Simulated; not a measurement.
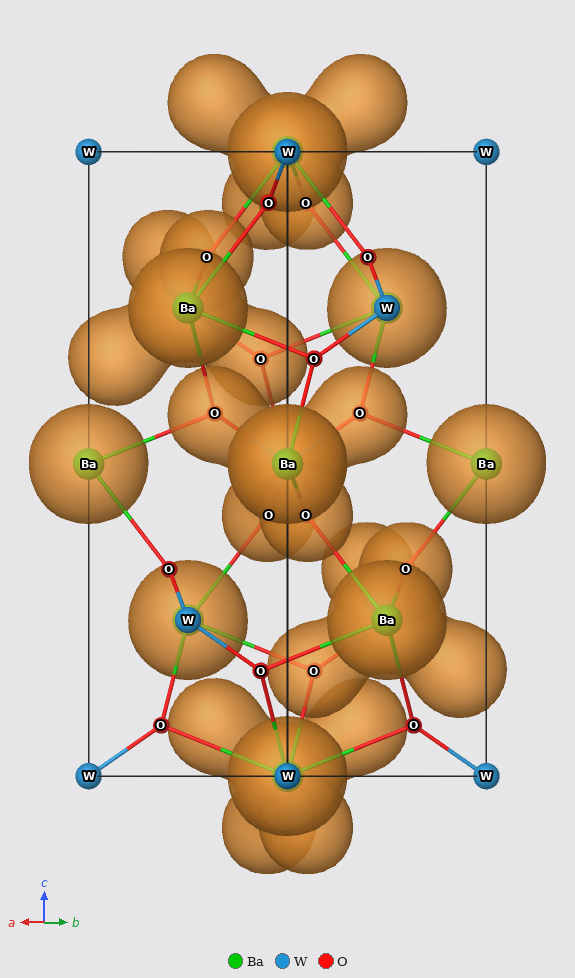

*BaWO4. Isosurface of the valence charge density (pseudo) at 0.4 e/Å³ (orange), seen along [110]. Sticks mark near contacts.*

Space group I4₁/a; a structure from a database of computed crystals, not necessarily the ambient phase; changed on purpose from its base cell (volume × 0.91, shape and atoms relaxed); computed pressure about 7 GPa in this cell.

Level of theory: DFT PBE, scalar-relativistic, plane waves, PAW.

The density is the valence pseudo-density of a PAW calculation; it isn't the true density close to the nuclei.

Input

```
crystal:
  lattice:
    - [-2.7653405924, 2.7653405924, 6.1940655108]
    - [2.7653405924, -2.7653405924, 6.1940655108]
    - [2.7653405924, 2.7653405924, -6.1940655108]
  atoms:
    - { symbol: Ba, position: [0.25, 0.75, 0.5] }
    - { symbol: Ba, position: [0.5, 0.5, 0.0] }
    - { symbol: W, position: [0.75, 0.25, 0.5] }
    - { symbol: W, position: [0.0, 0.0, 0.0] }
    - { symbol: O, position: [0.1515998888, 0.0504711782, 0.3619869528] }
    - { symbol: O, position: [0.6884842254, 0.7896129361, 0.6380130472] }
    - { symbol: O, position: [0.0615157746, 0.4603870639, 0.8619869528] }
    - { symbol: O, position: [0.5396129361, 0.4015998888, 0.6011287106] }
    - { symbol: O, position: [0.2103870639, 0.8484001112, 0.8988712894] }
    - { symbol: O, position: [0.9495288218, 0.3115157746, 0.1011287106] }
    - { symbol: O, position: [0.8004711782, 0.9384842254, 0.3988712894] }
    - { symbol: O, position: [0.5984001112, 0.1995288218, 0.1380130472] }
basis:
  ecutwfc: 420
kpoints:
  mp_grid: { grid: [6, 6, 6] }
hamiltonian:
  xc: pbe
scf:
  occupations: { method: gaussian, width: 0.02 }
output:
  forces: true
  stress: true
  eigenvalues: true
  write_density: true
  write_potential: true
  elf: true
  volumetric_format: npy
relax:
  adjacent_minimum: "off"
  f_tol: 0.01
  max_steps: 30
  cell: { stress_tol: 0.1, fix: [volume] }
```

Command:

```sh
dft run input.yaml --threads 4 --pin off --max-ram 10240MiB --backend cpu --events-out ev --progress --plain --runs-dir out
```

Below, planes, directions and counts refer to the conventional cell (a = 5.55 Å, b = 5.55 Å, c = 12.31 Å, α = 90.00°, β = 90.00°, γ = 90.00°).

The fields are those of the relaxed geometry.

What does this surface tell about the bonding?

At this value the density breaks into separate islands; it holds about 80 % of the electrons treated as valence (semicore included). It bridges the shortest W–O (1.79 Å) contacts, where the density stays above the isovalue. It is pinched off along the shortest Ba–O (2.67 Å) and Ba–O (2.71 Å) contacts. On the grid the lowest density along these lines, outside the cores, is 1.5 e/Å³ (W–O, 1.79 Å), 0.22 e/Å³ (Ba–O, 2.67 Å) and 0.21 e/Å³ (Ba–O, 2.71 Å).

Metal or insulator at this level of theory?

It is gapped, with a Kohn–Sham gap of 4.7 eV at the computed k-points (the band edges may lie off the mesh, which would make the gap smaller).

Run time: the PBE fixed-volume relaxation behind this (12 atoms in its input) took 34 s of wall time on 4 threads of Arm Neoverse V1, with a peak memory of 0.86 GiB. The host was shared, and the program was a development build.
